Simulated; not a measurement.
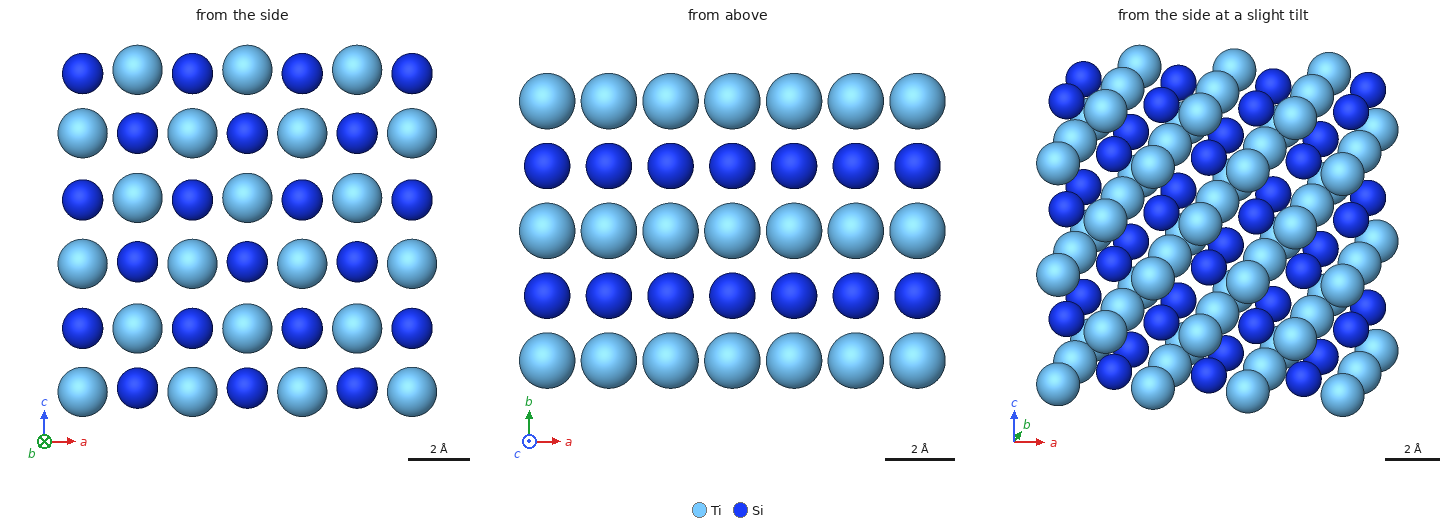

A spheres-only picture of a periodic slab, seen from the side, from above and from the side at a slight tilt. The surface normal points up in side views; the vacuum is left out. 3×1 cells are drawn in the plane, with atoms at the edges repeated.

The cell holds 12 Ti, 12 Si. The slab was cut from bulk TiSi (Cmmm).

Q: What is exposed at the top and at the bottom?

A: The top face ends in Si and Ti, the bottom face in Si and Ti. The two faces are alike.

Q: What height do the atoms span?

A: About 11 Å from the lowest to the highest atom.

Q: How are the atomic planes stacked?

A: Six planes: TiSi / TiSi / TiSi / TiSi / TiSi / TiSi.

Q: Along which plane was the crystal cut?

A: (0 0 1).

Calculation details: DFT PBE, scalar-relativistic, plane waves, PAW; cutoff 420 eV, k-mesh 10×5×1, Gaussian smearing of 0.1 eV, no spin polarisation.

Q: Work functions?

A: 3.56 eV on both faces.

Starting structure: a structure based on an entry of the Crystallography Open Database, from which, or from its relaxed cell, a slab was cut. The atoms were relaxed in a fixed cell with DFT PBE, scalar-relativistic, plane waves, PAW.

The PBE relaxation behind this (24 atoms in its input) took 21 min of wall time on 2 threads of Arm Neoverse N1, with a peak memory of 1.9 GiB. Command: `dft run input.yaml --threads 2 --pin off --max-ram 5120MiB --backend cpu --events-out ev --progress --plain --runs-dir out`. The host was shared, and the program was a development build.
